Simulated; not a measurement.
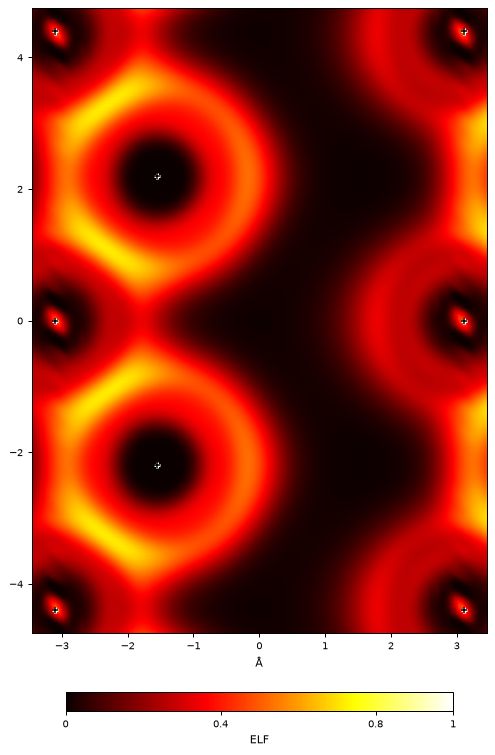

The ELF on a plane through atoms (crosses mark nuclei in the plane).

Level of theory: DFT PBE, scalar-relativistic, plane waves, PAW.

Candidates:
A. Ge2Sb2Te5, a = 4.26 Å, b = 4.26 Å, c = 18.57 Å, α = 90.00°, β = 90.00°, γ = 120.00°. Space group P-3m1; a cell that goes back to a database of computed crystals (as listed there, or changed since), not necessarily the ambient phase.
B. GaSb, a = 6.21 Å, b = 6.21 Å, c = 6.21 Å, α = 90.00°, β = 90.00°, γ = 90.00°. Space group F-43m.

Which candidate gave the map?

Candidate B: GaSb on the (011) plane of the conventional cell, which holds Ga and Sb. Ga–Sb (2.69 Å): the ELF peaks at about 0.70 between the atoms.

Cost: of two timed runs behind this, the shorter took 9.5 s of wall time and the longer 36 s, on 2 threads of AMD EPYC 9R45 (Zen 5) or Arm Neoverse V2. Shared hosts; development build.
